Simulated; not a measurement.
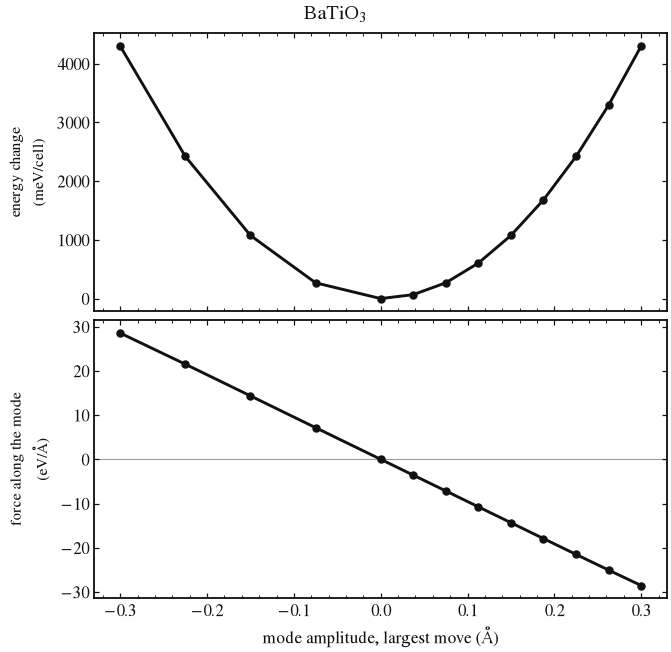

Figure. Energy change and force along the mode against mode amplitude for BaTiO₃, space group P4mm (No. 99).

The points at mode amplitude −0.225, −0.075, 0.15 and 0.3 follow from computed ones by symmetry.

The energy rises on both sides of the starting structure, which is therefore the lowest of these points. The energy change is 4298.0 meV/cell at mode amplitude −0.3000 Å and 4298.0 meV/cell at 0.3000 Å; the lowest computed point is at mode amplitude 0.0000 Å (0.0 meV/cell), and no other minimum shows. The force along the mode falls from 28.5 eV/Å at mode amplitude −0.3000 Å to −28.5 eV/Å at 0.3000 Å, and changes sign near 0.000 Å. The harmonic force constant k (E = k x²/2 near the start) is 95.4 eV/Å². The phonon wavenumber is 428 cm⁻¹.

Calculation: a normal mode of the cell frozen into a crystal at growing amplitude, by plane-wave density functional theory with PAW datasets, free energies less that of the undisturbed cell; scalar-relativistic. Level: PBE, no spin polarisation.

- wave cutoff: 420 eV
- k mesh: 8×6×6
- occupations: Gaussian
- smearing width: 0.05 eV
- k shift: (0, 0, 0) (mesh steps)
- start: relaxed

Structure:
```yaml
crystal:
  lattice:
    - [-3.98535, 0.00000, 0.00000]
    - [0.00000, 3.98535, 4.20181]
    - [0.00000, 3.98535, -4.20181]
  atoms:
    - { symbol: Ba, position: [0.00000, 0.99316, 0.00684] }
    - { symbol: Ba, position: [0.00000, 0.49316, 0.50684] }
    - { symbol: Ti, position: [0.50000, 0.48454, 0.01546] }
    - { symbol: Ti, position: [0.50000, 0.98454, 0.51546] }
    - { symbol: O, position: [0.50000, 0.26892, 0.23108] }
    - { symbol: O, position: [0.50000, 0.76892, 0.73108] }
    - { symbol: O, position: [0.50000, 0.25869, 0.74131] }
    - { symbol: O, position: [0.50000, 0.75869, 0.24131] }
    - { symbol: O, position: [0.00000, 0.50869, 0.99131] }
    - { symbol: O, position: [0.00000, 0.00869, 0.49131] }
```

Displacement pattern for amplitude 1 (x, y, z for each atom, in the order of the cell):
| atom | x | y | z |
| --- | --- | --- | --- |
| Ba1 | 0.00 | 0.00 | −0.09 |
| Ba2 | 0.00 | 0.00 | 0.09 |
| Ti3 | 0.00 | 0.77 | 0.00 |
| Ti4 | 0.00 | −0.77 | 0.00 |
| O5 | 0.00 | 0.82 | 0.00 |
| O6 | 0.00 | −0.82 | 0.00 |
| O7 | 0.00 | 0.00 | 0.96 |
| O8 | 0.00 | 0.00 | −0.96 |
| O9 | 0.00 | −1.00 | 0.00 |
| O10 | 0.00 | 1.00 | 0.00 |

Time and hardware: 9 of the runs behind this (PBE single point; inputs of 10 atoms) took 19 to 29 s of wall time each (median 22 s), on 2 threads of Arm Neoverse V2. Launch command: `dft run input.yaml --threads 2 --pin off --max-ram 5120MiB --backend cpu --events-out ev --progress --plain --runs-dir out`. The hosts were shared, so the times are rough. The program was a development build.
